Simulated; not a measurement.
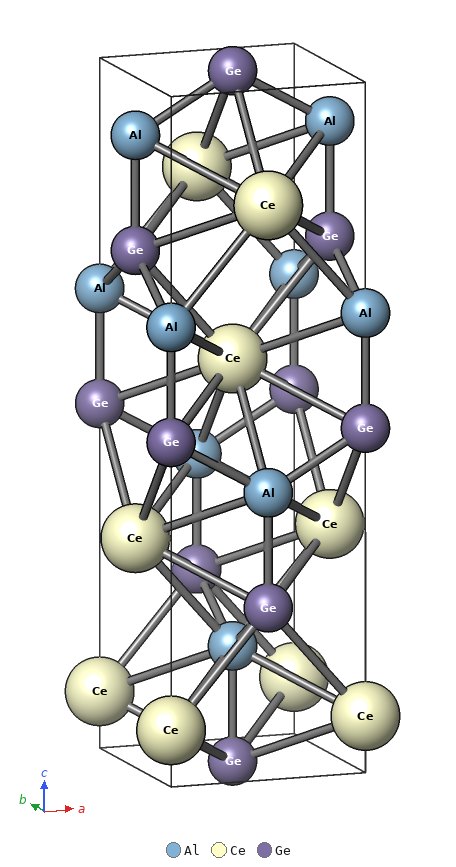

Ball-and-stick representation of a periodic structure, projected slightly off an axis. Atoms at the boundary of the conventional unit cell (the box) are drawn once for each face, edge or corner they touch.

Edges and angles: a = 4.434 Å, b = 4.434 Å, c = 15.088 Å, α = 90.00°, β = 90.00°, γ = 90.00°.

Contacts drawn as bonds: Al–Ce up to 3.85 Å, Al–Ge up to 3.13 Å, Ce–Ge up to 4.21 Å (cut-off distances).

Read off the composition.

CeAlGe. The cell holds 4 Ce, 4 Al, 4 Ge, counting shared atoms by their share.

What does the coordination shell of Al look like?

Six Ce and three Ge (about 3.4 Å to Ce, 2.5 Å to Ge).

Does the bonding give isolated units, chains, sheets or a framework?

The bonds build a three-dimensional framework.

The structure was taken from a structure listed in the Materials Project. It was relaxed at fixed volume with DFT PBE+U, scalar-relativistic, plane waves, PAW.

At this level of theory the run's own cell isn't at rest (stretched, at -4 GPa), so its distances can differ from those at equilibrium, the more so the softer the solid.

Cost: the PBE+U fixed-volume relaxation behind this (6 atoms in its input) needed 2.8 min (wall time) on 4 threads of Arm Neoverse V1, with a peak memory of 1.1 GiB. The command was `dft run input.yaml --threads 4 --pin off --max-ram 7168MiB --backend cpu --events-out ev --progress --plain --runs-dir out`. The host was shared, so the time is rough. The program was a development build.
